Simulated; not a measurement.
## Electronic structure of Zr₄Si₄HO₁₆ (cell with a defect) in real space

```xyz
25
Lattice="6.5592 0.0000 0.0000 0.0000 6.5592 0.0000 0.0000 0.0000 5.9553" Properties=species:S:1:pos:R:3 pbc="T T T"
Zr    6.4899    3.3214    1.4944
Zr    0.0298    0.0288    0.0016
Si    0.0115    0.0109    2.9796
Si    3.3362    6.4804    1.4827
O     3.2196    2.0077    4.8805
O     4.5184    6.4834    0.3791
O     6.5505    1.2468    1.9218
O     2.0824    6.5461    0.4543
O     3.5267    1.1277    2.5470
O     1.2478    6.5535    4.0366
O     3.2819    5.2764    2.5595
O     2.0065    3.2235    1.0753
Zr    3.3218    6.4909    4.4640
Zr    3.2018    3.2027    2.9786
Si    3.2225    3.2235    0.0007
Si    6.4807    3.3345    4.4758
O     6.5332    5.3787    1.8905
O     1.1286    3.5189    3.4120
O     3.2307    4.4505    4.9010
O     5.2761    3.2827    3.3989
O     6.4855    4.5178    5.5786
O     4.4494    3.2315    1.0559
O     6.5427    2.0817    5.5057
O     5.3797    6.5309    4.0690
H     1.7667    1.7590    2.9547
```

PAW files of the earlier set (soft_1); spin-polarised.

Computed with an electronic-structure code, DFT PBE-D3(BJ), scalar-relativistic, plane waves, PAW.

Core electrons are frozen (PAW), and the valence fields are smoothed inside the atomic spheres.

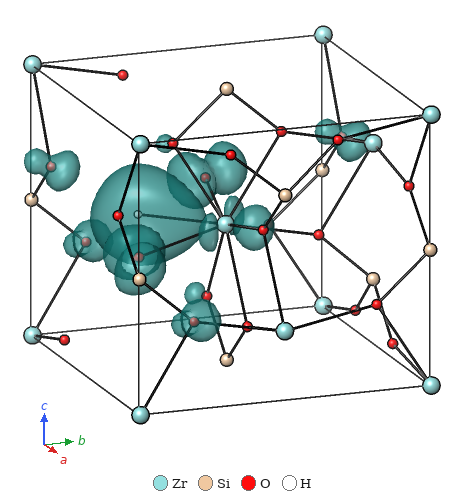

Figure 1. Isosurfaces of the magnetisation density (up minus down) at +0.02 (teal) and −0.02 e/Å³ (pink), seen slightly off an axis. Sticks mark near contacts.

> Which atoms carry the moments, and with what signs?

The largest spin moments sit on H: +0.5 μB in one cell of 25 atoms, with smaller moments on other sites: O (up to +0.10 μB): with much of the spin spread outside that site. The cell of the calculation (25 atoms) carries 1.0 μB of net spin moment. Only one sign reaches the isovalue.

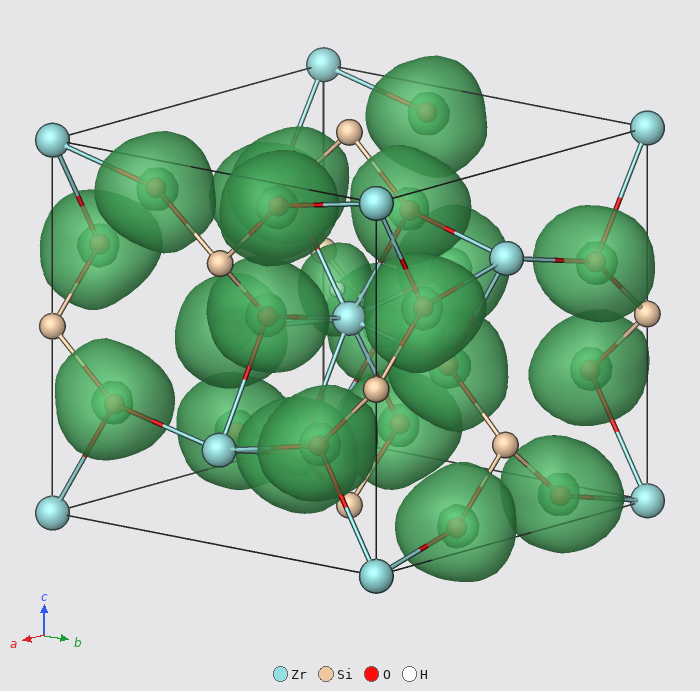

Figure 2. Isosurface of the ELF at 0.65 (green), seen at an oblique angle. Only the valence region is drawn (cores and ρ < 0.01 e/Å³ removed). Sticks mark near contacts.

> Where are the electrons localised?

The ELF exceeds this value in one region around a hydrogen nucleus and 16 regions on O in which the atom's valence shell and bonds are merged, counted in one cell of 25 atoms. Regions shared between cells count once.


Si–O (1.61 Å): the ELF peaks at about 0.85 between the atoms, as expected for a polar covalent bond. Zr–H (2.04 Å): the ELF climbs to about 1 towards the hydrogen.

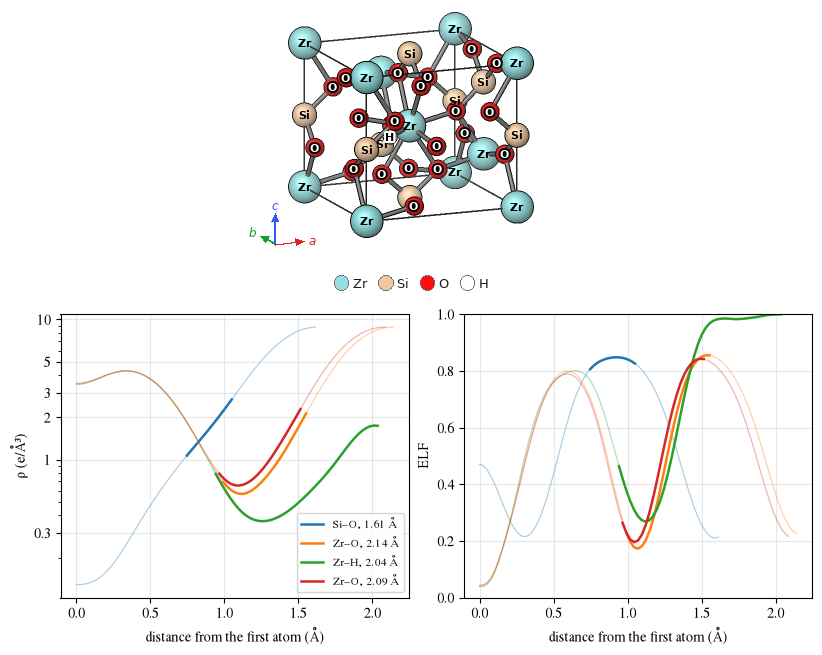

Figure 3. Valence charge density (pseudo) and electron localisation function along straight lines between neighbouring atoms. Thin, pale parts lie inside the atomic spheres. The structure is drawn too.

> Compare the contacts.

Si–O (1.61 Å): the density is about 1.3 e/Å³ at the midpoint; the ELF peaks at about 0.85 between the atoms: a short, strongly polar bond.
Zr–O (2.14 Å): ρ is about 0.58 e/Å³ halfway; the ELF peaks at about 0.85 in the valence shell of O, 0.6 Å from its nucleus, and drops to about 0.15 between the two atoms; no shared electron pair shows on this line.
Zr–H (2.04 Å): ρ at the midpoint is about 0.58 e/Å³; the ELF climbs to about 1 towards the hydrogen.
Zr–O (2.09 Å): ρ is about 0.67 e/Å³ halfway; the ELF peaks at about 0.85 in the valence shell of O, 0.6 Å from its nucleus, and drops to about 0.20 between the two atoms (no shared electron pair shows on this line).

> Does the calculation give a band gap?

It is gapped, with a Kohn–Sham gap of 1.5 eV on the k-point mesh, an upper bound to the gap of this method.

Timing: the PBE-D3(BJ) relaxation behind this (25 atoms in its input) took 30 s (wall time) on 4 threads of Intel Xeon Platinum 8488C (Sapphire Rapids), with a peak memory of 1.1 GiB. Command: `dft run input.yaml --threads 4 --pin off --max-ram 10240MiB --backend cpu --events-out ev --progress --plain --runs-dir out`. The host was shared with other jobs. The program was a development build.
